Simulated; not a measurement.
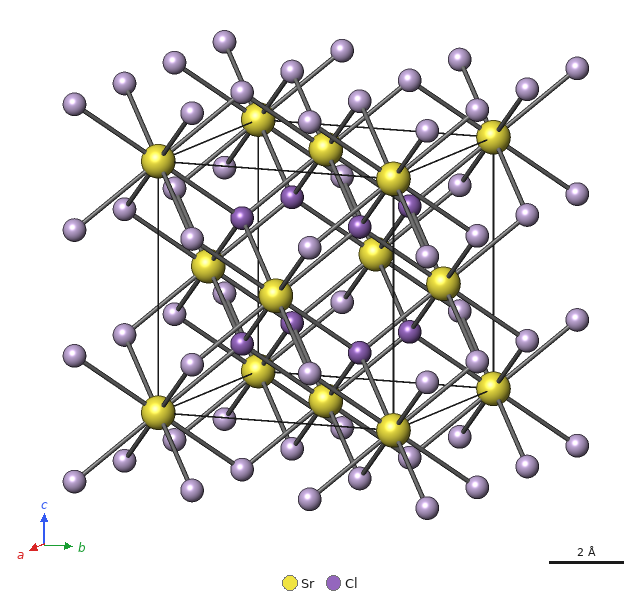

SrCl₂, fluorite (CaF₂ type), space group Fm-3m (No. 225), a = 6.977 Å, b = 6.977 Å, c = 6.977 Å, α = 90.00°, β = 90.00°, γ = 90.00°. The crystal in a ball-and-stick representation, seen slightly off an axis. Lines trace the edges of the conventional unit cell. The first bonded neighbours in the surrounding cells are also shown, in fainter colours. The cell is a structure as deposited in the Crystallography Open Database.

One fixed geometry was run with a growing share of exact exchange in a hybrid functional, screened with ω = 0.2 Å⁻¹. Alike in all runs: unnamed code; functional HSE06 form with a typed share of exact exchange; potentials built-in PAW; cutoff 420 eV; k mesh 4 × 4 × 4 on the run's cell of 3 atoms; occupations fermi-dirac, width 0.05 eV; no spin polarisation; no spin-orbit coupling.

| share of exact exchange | gap (eV) | pressure (GPa) |
| --- | --- | --- |
| 0.05 | 5.60 | 0.9 |
| 0.10 | 5.86 | 0.8 |
| 0.15 | 6.12 | 0.7 |
| 0.20 | 6.38 | 0.6 |
| 0.25 | ? | ? |
| 0.30 | 6.91 | 0.4 |
| 0.40 | 7.45 | 0.2 |
| 0.50 | 7.99 | 0.0 |

Fit a straight line to the gaps given and fill in the missing row.

The line is gap = 5.33 eV + 5.31 eV × share, which gives 6.65 eV at 0.25. The run gave 6.65 eV and a pressure of 0.5 GPa.

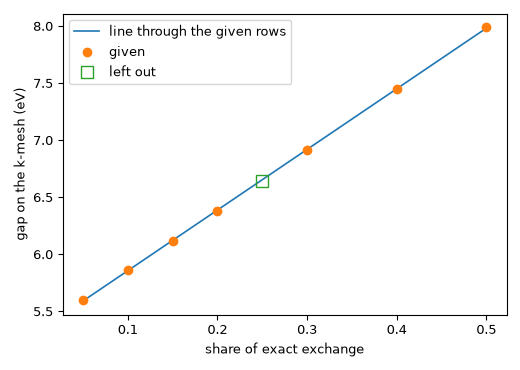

Gap against the share of exact exchange. Gaps are the least found on the k-mesh, which can miss the band edges.

Caveat: the PAW data sets were made with another functional, which shifts forces and pressure a little.

Time and hardware: 8 timed runs behind this (inputs of 3 atoms) needed 8.6 to 11 s of wall time each (median 9 s), on 2 threads of Arm Neoverse V2. Launch command: `dft run input.yaml --threads 2 --pin off --max-ram 5632MiB --backend cpu --events-out ev --progress --plain --runs-dir out`. The hosts were shared, and the program was a development build.
